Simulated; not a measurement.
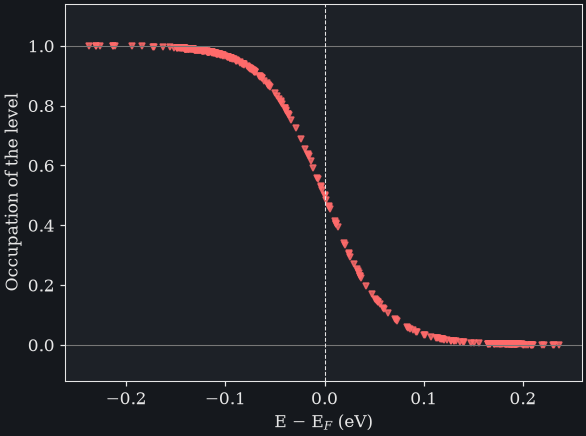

Occupations of the one-electron levels of the k mesh against their energy, from a run on TmAs, space group Fm-3m (No. 225), 2 atoms in the cell, with the program.

Name the smearing function and its width.

Answer. Fermi-Dirac smearing with a width of 0.03 eV. The occupations stay between 0 and 1 and have long exponential tails; the slope at the Fermi level is 1/(4 × width).

The run behind this (2 atoms in its input) took 98 s of wall time on one thread (processor not recorded). The program was a development build.
